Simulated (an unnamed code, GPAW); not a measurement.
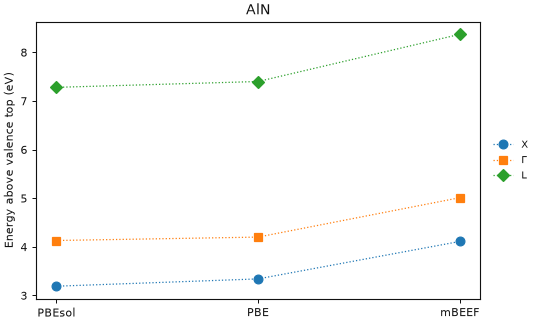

Lowest conduction level at each named k point, counted from the valence-band top at Γ, by several methods on one cell of zincblende AlN, space group F-43m (No. 216), 2 atoms in the primitive cell; cubic a = 4.368 Å. All runs are without spin-orbit coupling and carry no moments. The cell is at 4 GPa in PBE.

```
method      program  X (eV)  Γ (eV)  L (eV)
PBEsol  unnamed LAPW    3.19    4.13    7.28
   PBE         GPAW    3.34    4.20    7.40
 mBEEF         GPAW    4.11    5.01    8.37
```

> One method is left out: SCAN. Predict its row. It was run as: SCAN, GPAW PAW data sets (gpaw-data 1.2.1), 10×10×10 k mesh, 800 eV cutoff, Fermi-Dirac smearing of 0.05 eV (GPAW).

A meta-GGA of this kind opens the gap over the LDA and GGA values shown, the highest of which is 3.34 eV (PBE) at X. SCAN gives 3.94 eV at X, 4.90 eV at Γ and 8.21 eV at L, which is +0.60 eV from PBE at X.

> Does SCAN shift these levels rigidly from PBE?

The shifts are +0.60 eV at X, +0.70 eV at Γ and +0.81 eV at L: a spread of 0.21 eV on a mean of 0.70 eV, so one shift describes them only roughly.

> How do the methods rank at X?

From low to high: PBEsol 3.19, PBE 3.34, SCAN 3.94, mBEEF 4.11 eV.

Settings. PBEsol: all-electron LAPW, 10×10×10 k mesh in the self-consistent step, Gaussian smearing of 0.05 eV (unnamed code). PBE: SG15 ONCV 1.2, 10×10×10 k mesh, 1100 eV cutoff, Fermi-Dirac smearing of 0.05 eV (GPAW 26.7.0). mBEEF: GPAW PAW data sets (gpaw-data 1.2.1), 10×10×10 k mesh, 800 eV cutoff, Fermi-Dirac smearing of 0.05 eV (GPAW 26.7.0).

These are four of the 15 methods that were run on this cell. The runs come from different programs, which adds differences of its own. The usual form of AlN is wurtzite. LDA, GGA and most meta-GGA functionals understate gaps. SCAN and mBEEF: the PAW data sets were made with another functional.

Wall times with 2 atoms in the input: unnamed code, 6.9 s, on one thread. The hosts were shared with other jobs. The unnamed code was a development build.
